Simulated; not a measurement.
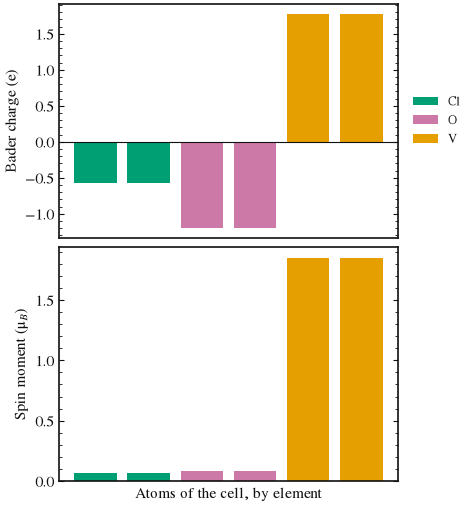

Bader charges of the atoms (positive: electrons lost), with their spin moments below.

System: VClO, space group Pmmn, 6 atoms in the cell, a database entry, rescaled; a = 3.73 Å, b = 3.26 Å, c = 7.81 Å, α = 90.00°, β = 90.00°, γ = 90.00°.

Level of theory: DFT with PBE, PAW plane waves, spin-polarised, 6×6×3 k mesh.

Q: What are the charges by element?

A: The Bader charges are V +1.77 e, Cl −0.58 e and O −1.19 e. Summed over the cell, V gives up most (3.5 e) and O takes most (2.4 e).

Q: Which atoms carry the moments, and how are they ordered?

A: The largest moments sit on V, up to 1.9 μB, all parallel; the cell's net moment is 4.0 μB.

The atoms aren't at rest in this cell (largest force 0.4 eV/Å), so the relaxed material can differ. The cell is at 6 GPa in this functional.

Run time: the run behind this (6 atoms in its input) took 57 s on one thread (processor not recorded). The program was a development build.
